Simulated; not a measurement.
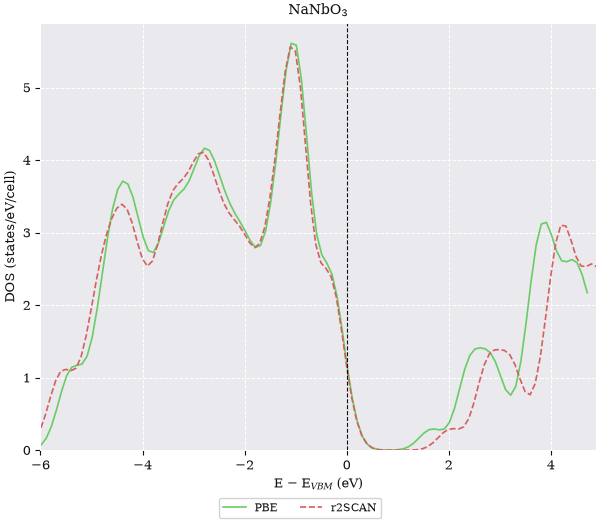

Total densities of states of NaNbO$_{3}$, space group P4/mmm (No. 123), 5 atoms in the cell, relaxed with r2SCAN, then under +3.06 % uniaxial x strain (a = 3.948 Å, c = 4.069 Å (tetragonal axes)), by two methods on the same cell. The DOS curves are built from the levels of the k mesh with Gaussians 0.55 eV wide, which also blur the band edges; ripples of that width can come from the mesh. Each is counted from its own valence-band top.

### How do the methods compare?

PBE gives a gap of 1.62 eV and r2SCAN gives a gap of 1.99 eV.

Settings. PBE: built-in PAW set, no spin polarisation, no spin-orbit coupling, 6×6×6 k mesh, 420 eV cutoff, Fermi-Dirac smearing of 0.02 eV. r2SCAN: built-in PAW set, no spin polarisation, no spin-orbit coupling, 6×6×6 k mesh, 500 eV cutoff, fixed occupations.

Gaps are the smallest over all k points computed. The cell is at −5 GPa in r2SCAN and −1 GPa in PBE. LDA, GGA and most meta-GGA functionals understate gaps. r2SCAN: the PAW data sets were made with another functional.

Wall times with 5 atoms in the input: PBE single point, 2.6 s; r2SCAN single point, 5.7 s. They ran on 4 threads of Arm Neoverse N1. The times give a sense of scale, and aren't a controlled comparison. The hosts were shared with other jobs. The program was a development build.
